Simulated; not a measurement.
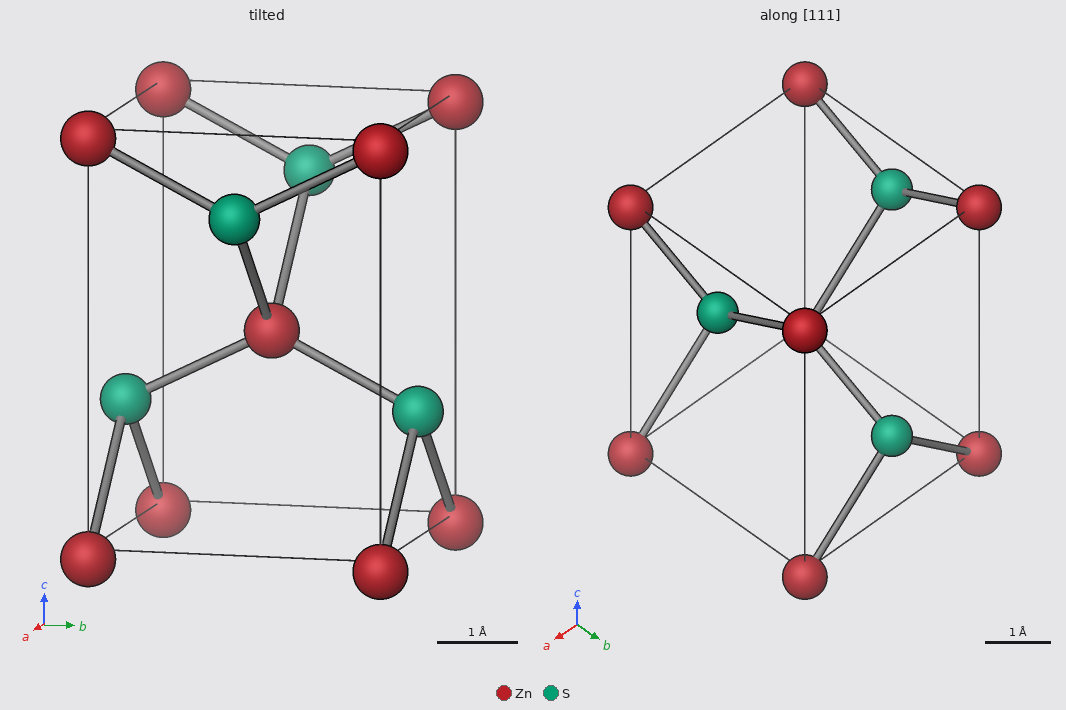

The figure gives a ball-and-stick picture of the atoms, viewed slightly off an axis and along [111]. One conventional unit cell is framed, with atoms on its boundary repeated.

What is this?

This is ZnS. The structure has Imm2 (No. 44) symmetry and a body-centred orthorhombic lattice. Cell content 2 Zn, 2 S; Z = 2. Zn sits among four S in a distorted tetrahedral arrangement at about 2.1 to 2.6 Å. About every S there are four Zn in a distorted tetrahedral arrangement at about 2.1 to 2.6 Å. The bonds build a three-dimensional framework.

The cell started as a structure as deposited in the Crystallography Open Database. The cell was then strained or its atoms displaced on purpose. It was the input of a calculation with the program.

At this level of theory the run's own cell isn't at rest (compressed, at 5 GPa and force components up to 2.1 eV/Å), so its distances can differ from those at equilibrium, the more so the softer the solid.

Timing: the r2SCAN single point behind this (2 atoms in its input) took 4.7 s on 2 threads of AMD EPYC 7R43 (Zen 3), with a peak memory of 0.56 GiB. The host was shared with other jobs. The program was a development build.
